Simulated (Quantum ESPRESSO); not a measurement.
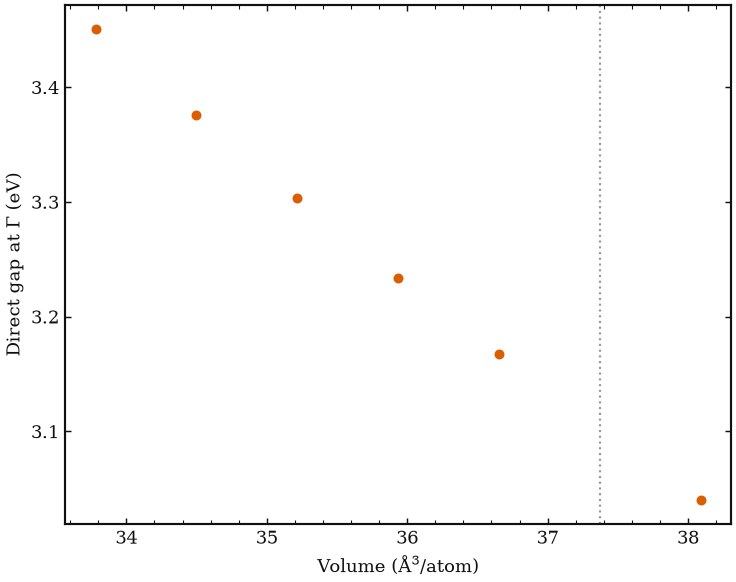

Direct gap at Γ. One run is left out (dotted line).

System: zincblende CaSe, space group F-43m, 2 atoms in the primitive cell. The cell is scaled uniformly. Computed with Quantum ESPRESSO: PBE, SSSP 1.3 efficiency PBE, no spin polarisation, no spin-orbit coupling, 7×7×7 k mesh, 748 eV cutoff.

| volume | Γ (eV) | pressure (GPa) |
| --- | --- | --- |
| 33.78 Å³/atom | 3.45 | 2.1 |
| 34.50 Å³/atom | 3.38 | 1.2 |
| 35.22 Å³/atom | 3.30 | 0.5 |
| 35.94 Å³/atom | 3.23 | −0.2 |
| 36.66 Å³/atom | 3.17 | −0.8 |
| 38.09 Å³/atom | 3.04 | −1.8 |

### Estimate the values at 37.37 Å³/atom.

A fit through the other points against the logarithm of the volume gives 3.10 eV at Γ (a straight line). The run itself gives 3.10 eV, within 0.01 eV of the estimate.

### What is the deformation potential dE/d ln V?

A straight line against ln V has a slope of −3.4 eV at Γ.

The smallest gap over all k points computed is 3.33, 3.27, 3.21, 3.15, 3.09, 3.03 and 2.97 eV in turn; it lies up to 0.12 eV under the lowest value plotted. Spin-orbit coupling is left out, which matters for Se. LDA, GGA and most meta-GGA functionals understate gaps. The usual form of CaSe is rocksalt. A mesh with an odd division misses points of the zone boundary, where a smaller gap can lie.

Time and hardware: 7 timed runs behind this (PBE single point; inputs of 2 atoms) needed 23 to 28 s of wall time each (median 25 s), on one thread of AMD EPYC 9R14 (Zen 4). The hosts were shared with other jobs, which can slow a run. The version of Quantum ESPRESSO was 7.5.
